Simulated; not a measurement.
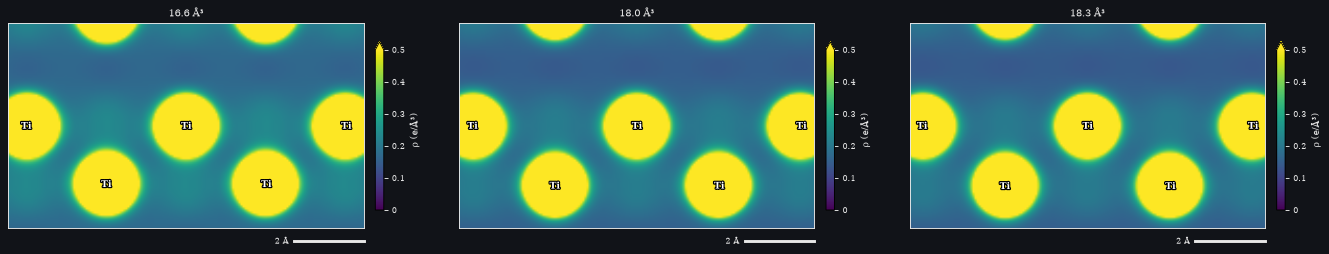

Ti. The valence pseudo-density of cells scaled evenly to different volumes (given per atom above each panel), on the (110) plane of each (indices in the axes of the cell below), at one length scale and on one colour scale.

All numbers below come from Kohn-Sham DFT of a periodic cell, LDA, built-in PAW.

In a PAW calculation such maps are meaningful between the atoms, not at the nuclei.

The largest cell:

```xyz
2
Lattice="2.9888 0.0000 0.0000 -1.4944 2.5884 0.0000 0.0000 0.0000 4.7416" Properties=species:S:1:pos:R:3 pbc="T T T"
Ti    1.4944    0.8628    3.5562
Ti    0.0000    1.7256    1.1854
```

| volume (Å³/atom) | Ti–Ti contact in the plane (Å) | ρ at its midpoint (e/Å³) | pressure (GPa) | 
| --- | --- | --- | --- |
| 16.58 | 2.835 | 0.199 | −3.5 | 
| 16.93 | 2.855 | ? | ? | 
| 17.99 | 2.913 | 0.181 | −11.5 | 
| 18.34 | 2.932 | 0.177 | −13.0 | 

**Estimate the missing row, and compare with the calculation.**

Over the known rows ln ρ falls by 1.21 per Å of Ti–Ti distance (a least-squares line), which gives 0.194 e/Å³ at 2.855 Å; the calculation gives 0.195 e/Å³. For the pressure, a straight line in volume between the neighbouring rows gives −5.5 GPa; the calculation gives −5.8, lower because pressure rises ever faster on compression.

Time and hardware: 4 timed runs behind this (LDA single point; inputs of 2 atoms) took 0.63 to 0.82 s of wall time each, on 2 threads of Intel Xeon 6975P-C (Granite Rapids). Launch command: `dft run input.yaml --threads 2 --pin off --max-ram 5632MiB --backend cpu --events-out ev --progress --plain --runs-dir out`. The hosts were shared, and the program was a development build.
